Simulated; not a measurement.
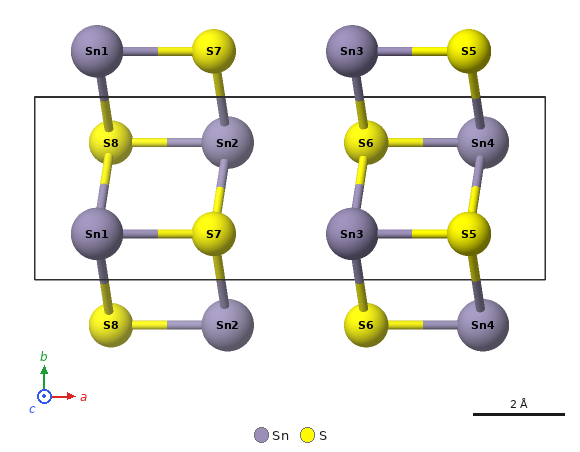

Starting structure of solid SnS (set up in Pnma). A ball-and-stick model of the cell of the calculation, seen along the c axis.

Level of theory: DFT PBE+D3(BJ), scalar-relativistic, plane waves, PAW.

Input file:
```yaml
crystal:
  lattice:
    - [11.32, 0.0, 0.0]
    - [0.0, 4.05, 0.0]
    - [0.0, 0.0, 4.242]
  atoms:
    - { symbol: Sn, position: [0.122, 0.25, 0.0981] }
    - { symbol: Sn, position: [0.378, 0.75, 0.5981] }
    - { symbol: Sn, position: [0.622, 0.25, 0.4019] }
    - { symbol: Sn, position: [0.878, 0.75, 0.9019] }
    - { symbol: S, position: [0.8507, 0.25, 0.479] }
    - { symbol: S, position: [0.6493, 0.75, 0.979] }
    - { symbol: S, position: [0.3507, 0.25, 0.021] }
    - { symbol: S, position: [0.1493, 0.75, 0.521] }
basis:
  ecutwfc: 420
kpoints:
  mp_grid: { grid: [4, 8, 6] }
hamiltonian:
  xc: pbe
  dispersion: d3bj
scf:
  occupations: { method: gaussian, width: 0.02 }
output:
  forces: true
  stress: true
  eigenvalues: true
  write_density: true
  write_potential: true
  elf: true
  volumetric_format: npy
relax:
  adjacent_minimum: "off"
  f_tol: 0.005
  max_steps: 80
  cell: { stress_tol: 0.05 }
```

Command:
```bash
dft run input.yaml --threads 2 --pin off --max-ram 5120MiB --backend cpu --events-out ev --progress --plain --runs-dir out
```

Where does the relaxation end?

Answer. The largest moves relative to the cell, 0.069 Å, are those of Sn1, Sn2, Sn3 and Sn4. Sn4 goes roughly along [1 0 −3]. Largest moves by element: Sn 0.069 Å, S 0.030 Å. The volume changes by −2.3 %, with a 11.320 → 11.153 Å (−1.5 %), b 4.050 → 3.998 Å (−1.3 %), c 4.242 → 4.260 Å (+0.4 %). Near-neighbour distances that change, for instance: Sn1–S8 2.723 → 2.684 Å, Sn1–S7 2.609 → 2.641 Å, Sn1–S8 (another image) 3.192 → 3.215 Å. The space group stays Pnma (No. 62). Over 5 accepted moves (7 points after the start) the energy falls by 25.6 meV per cell of the calculation. Largest force component: 0.099 eV/Å at the start, 0.0038 eV/Å at the end. Pressure: −0.81 GPa at the start and 0.00 GPa at the end. The line search rejected the trial step at point 1 of the run, counted from 0. The SCF was repeated once at an unchanged geometry on a basis and grid sized afresh for the cell, which shifted the energy by 0.9 meV per cell of the calculation at most.

After the run, drawn alike:

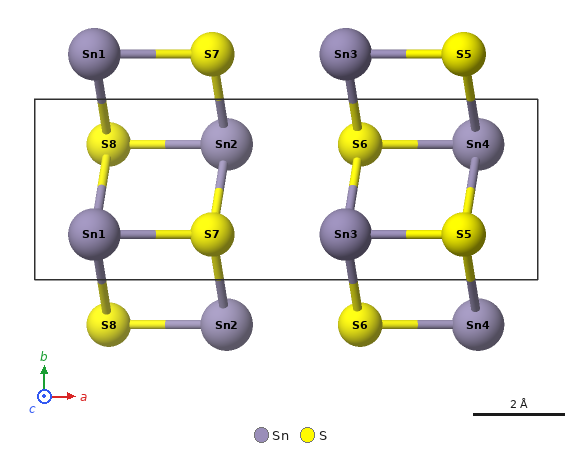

Time and hardware: a run of the PBE+D3(BJ) cell relaxation behind this (8 atoms in its input) took 1.9 min of wall time on 2 threads of AMD EPYC 7R43 (Zen 3), with a peak memory of 0.78 GiB. The host was shared, and the program was a development build.
